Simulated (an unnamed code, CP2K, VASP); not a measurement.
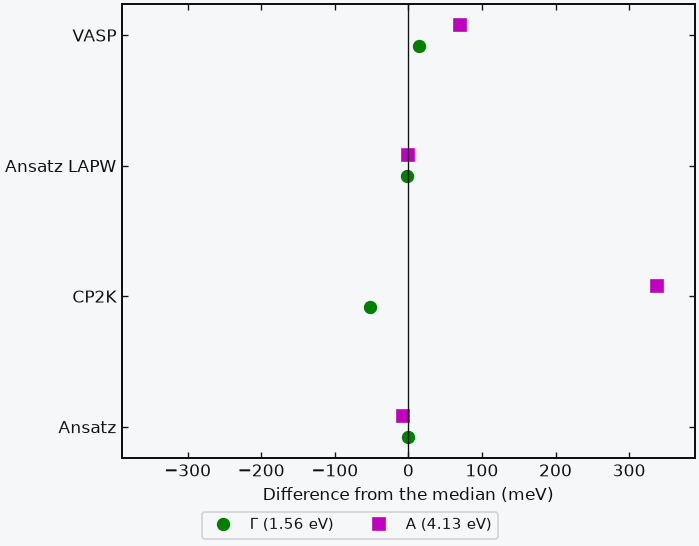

Lowest conduction level at each named k point, counted from the valence-band top at A, for La2O3, space group P1 (No. 1), 5 atoms in the cell, atoms moved at random, drawn with an rms of 0.05 Å; a = 6.27 Å, b = 6.27 Å, c = 3.30 Å, α = 90.00°, β = 90.00°, γ = 120.00°. Four runs by three programs used PBE (no spin polarisation, no spin-orbit coupling) on the same cell and 5×5×8 k mesh. The plot shows each result less the median of the plane-wave and all-electron runs, which the legend gives. In reduced coordinates of the cell that was run, A is (0, 0, 0.5).

**What spread should one expect between these programs?**

The plane-wave and all-electron programs (unnamed code, VASP and unnamed-code LAPW) agree within 78 meV at these points. CP2K departs by up to +338 meV (at A).

| program | kind | valence electrons | Γ (eV) | A (eV) |
| --- | --- | --- | --- | --- |
| unnamed code | plane waves | 40 | 1.561 | 4.123 |
| CP2K | local basis | 40 | 1.508 | 4.468 |
| unnamed-code LAPW | all-electron | – | 1.559 | 4.130 |
| VASP | plane waves | 40 | 1.576 | 4.201 |

Settings. Unnamed-code PAW, 420 eV cutoff, Fermi-Dirac smearing of 0.05 eV (unnamed code). GTH_POTENTIALS La GTH-PBE-q11; POTENTIAL_UZH O GTH-PBE-q6; TZVP-MOLOPT-SR-GTH, TZVP-MOLOPT-PBE-GTH basis, Fermi-Dirac smearing of 0.05 eV (CP2K 2026.2). all-electron LAPW, Fermi-Dirac smearing of 0.05 eV (unnamed code). VASP PAW PBE potentials, release 64 (La, O), 520 eV cutoff, Fermi-Dirac smearing of 0.05 eV (VASP 6.6.1).

Spin-orbit coupling is left out, which matters for La. Semilocal functionals put the empty 4f levels of La too low. LDA, GGA and most meta-GGA functionals understate gaps. The cell comes from a database of computed structures, and whether it is the stable form of this composition wasn't checked. CP2K: the basis of atomic orbitals isn't converged, which shifts gaps and empty levels.

Wall time of the runs with 5 atoms in the input: PBE single point in the unnamed code (2 runs), 32 to 81 s each on 2 to 4 threads. They ran on various Arm Neoverse and Intel Xeon processors. The hosts were shared, and the unnamed code was a development build.
